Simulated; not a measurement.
The coordinates of a crystal:

```yaml
crystal:
  lattice:
    - [3.41386, 0.00000, 0.00000]
    - [-1.70693, 2.95649, 0.00000]
    - [0.00000, 0.00000, 30.69409]
  atoms:
    - { symbol: W, position: [0.66667, 0.33333, 0.50000] }
    - { symbol: W, position: [0.33333, 0.66667, 0.26994] }
    - { symbol: W, position: [0.33333, 0.66667, 0.73006] }
    - { symbol: Se, position: [0.33333, 0.66667, 0.55577] }
    - { symbol: Se, position: [0.66667, 0.33333, 0.32572] }
    - { symbol: Se, position: [0.66667, 0.33333, 0.78580] }
    - { symbol: Se, position: [0.33333, 0.66667, 0.44423] }
    - { symbol: Se, position: [0.66667, 0.33333, 0.21420] }
    - { symbol: Se, position: [0.66667, 0.33333, 0.67428] }
```

### Describe what this structure looks like.

Composition: WSe₂. Cell content 3 W, 6 Se; Z = 3. The polyhedra are WSe6 trigonal prisms; they share edges. Each W atom is coordinated by six Se in a trigonal prismatic arrangement at 2.61 Å. Around each Se lie three W in a trigonal pyramidal arrangement at 2.61 Å. Some metal-metal contacts may not be counted. The contacts within bonding distance build WSe2 layers parallel to (001).

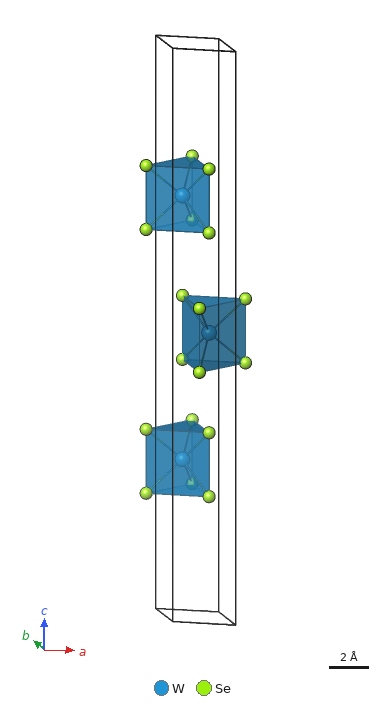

Drawn in the polyhedral manner and seen slightly off an axis. Thin lines show the simulation cell, with boundary atoms drawn in all their periodic places. Some atoms of the next cells are drawn as well.

Its origin is a structure listed in the Materials Project. The cell was then strained or its atoms displaced on purpose. The program was used for an electronic-structure calculation on it.

At this level of theory the run's own cell isn't at rest (stretched, at -7 GPa and forces up to 1.3 eV/Å), so its distances can differ from those at equilibrium, the more so the softer the solid.

The r2SCAN single point behind this (9 atoms in its input) took 36 s (wall time) on 2 threads of virtual AMD Turin (Zen 5), with a peak memory of 1.3 GiB. The command was `dft run input.yaml --threads 2 --pin off --max-ram 5120MiB --backend cpu --events-out ev --progress --plain --runs-dir out`. The host was shared with other jobs. The program was a development build.
